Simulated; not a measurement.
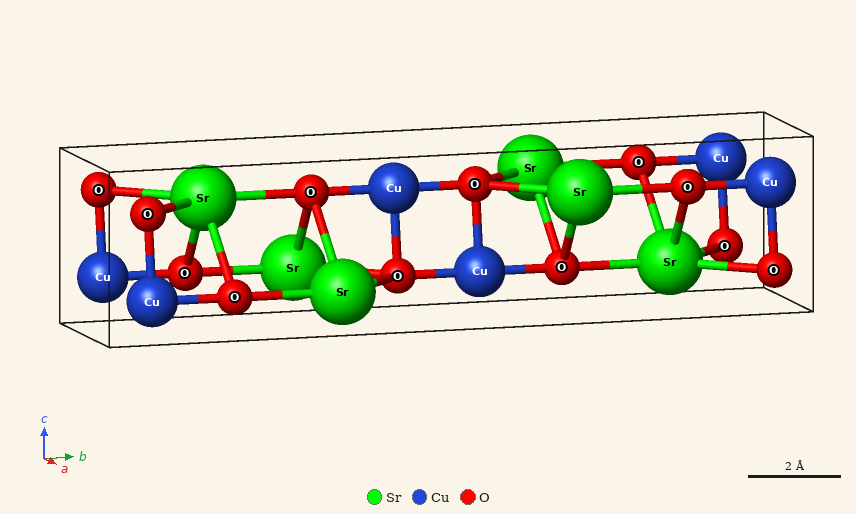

We look at a ball-and-stick model of the crystal slightly off an axis. Atoms at the boundary of the conventional unit cell (the box) are drawn once for each face, edge or corner they touch. Cell: a = 3.53 Å, b = 16.18 Å, c = 3.88 Å, α = 90.00°, β = 90.00°, γ = 90.00°.

Note that this is a structure as deposited in the Crystallography Open Database, scaled to 97.3 % of the listed volume, and that it hasn't been relaxed. A calculation with the program used it as input.

Q: Characterise what is shown.

A: This is SrCuO₂. Its lattice is base-centred orthorhombic, its space group Cmcm (No. 63). Atoms per cell: 16 (4 Sr, 4 Cu, 8 O). Each Sr has seven O at about 2.5 to 2.6 Å. Cu bonds to four O in a square planar arrangement at about 1.9 Å. O takes two kinds of site: 4c with three Cu and two Sr (about 1.9 Å to Cu, 2.5 Å to Sr); 4c with five Sr and one Cu in a distorted octahedral arrangement (about 2.5 to 2.6 Å to Sr, 1.9 Å to Cu). Not all metal-metal contacts are counted. With all bonds counted the structure is a three-dimensional framework. Leaving out the bonds to Sr, what remains is CuO2 chains along [001].

Results below were computed with an electronic-structure code, DFT, PAW plane waves, PBE+U; the settings were plane waves up to 420 eV, k-points about 0.33 Å⁻¹ apart, Gaussian smearing of 0.015 eV, U_eff = 5.57 eV on Cu d, collinear spins.

Q: Which atoms carry magnetic moments in this run, and how do they order?

A: The state reached is antiferromagnetic. Sizes: Cu 0.5 μB; net moment 0.0 μB in the run's cell of 16 atoms.

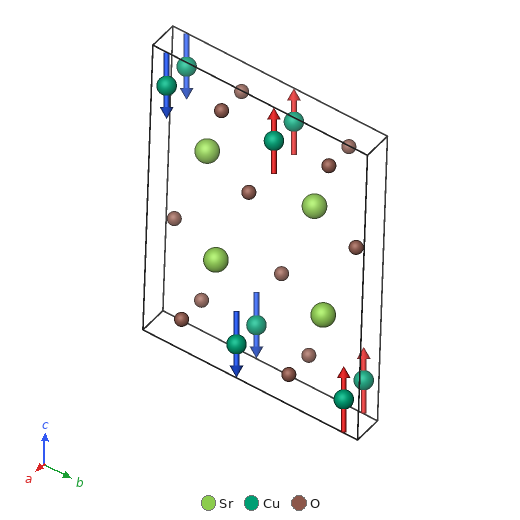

Site moments above 0.25 μB as arrows, small induced ones on non-metal atoms left out (red along the largest or up, blue against, purple across). The run's cell of 16 atoms is drawn in a reduced setting, so axes and origin can differ from the first picture.

Q: Does it come out as a metal, or with a gap?

A: A semiconductor at this level, with a gap of 1.37 eV on the k-mesh.

Q: Give the Bader charge of each element.

A: Sr +1.53 e; Cu +0.94 e; O -1.33 to -1.13 e.

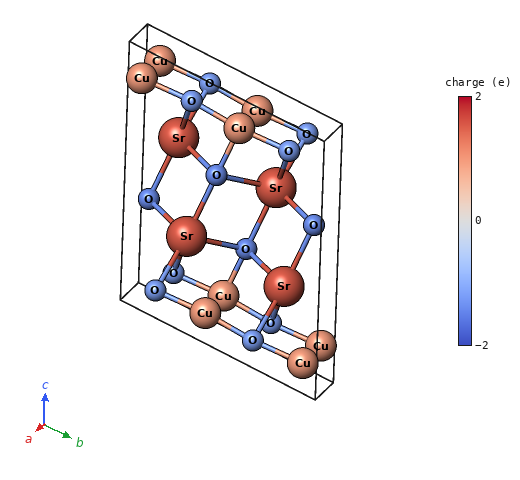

The atoms coloured by those charges. The run's cell of 16 atoms is drawn in a reduced setting, so axes and origin can differ from the first picture.

Q: Does this geometry sit at a stationary point of the energy?

A: No. The largest force is 0.71 eV/Å, on O. The pressure is 7.7 GPa, so the cell would expand.

Run time: the run behind this (16 atoms in its input) took 13 min (wall time) on 2 threads (processor not recorded). The program was a development build.
